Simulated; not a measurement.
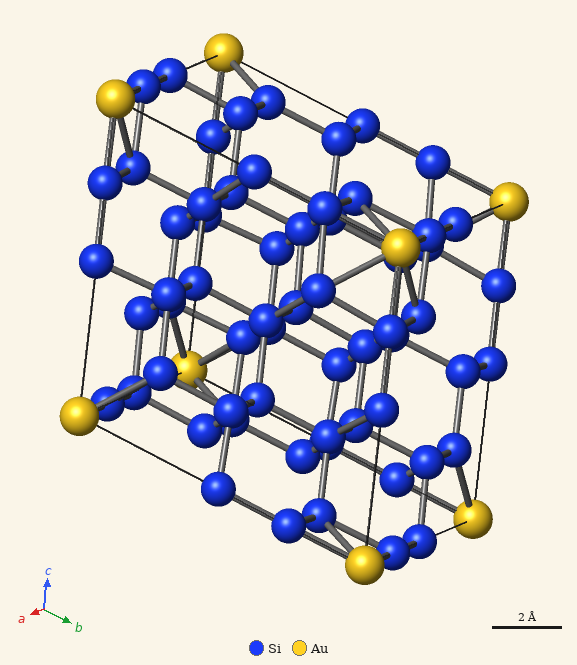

A ball-and-stick picture of a crystal structure, seen slightly off an axis. The box is the simulation cell; atoms on or close to its faces, edges and corners are drawn wherever they repeat.

Its composition is Si$_{32}$Au. Cell content 32 Si, 1 Au; Z = 1. Au is linked to ten Si at about 2.5 to 2.8 Å. The bonds build a three-dimensional framework.

The model was built from a structure listed in the Materials Project, repeated into a supercell with a point defect put in. Later steps of the study changed the cell or its atoms. It was the input of a calculation with the program.

Timing: the PBEsol path search behind this needed 78 s (wall time) on 8 threads of Intel Xeon 6975P-C (Granite Rapids). Shared host; development build.
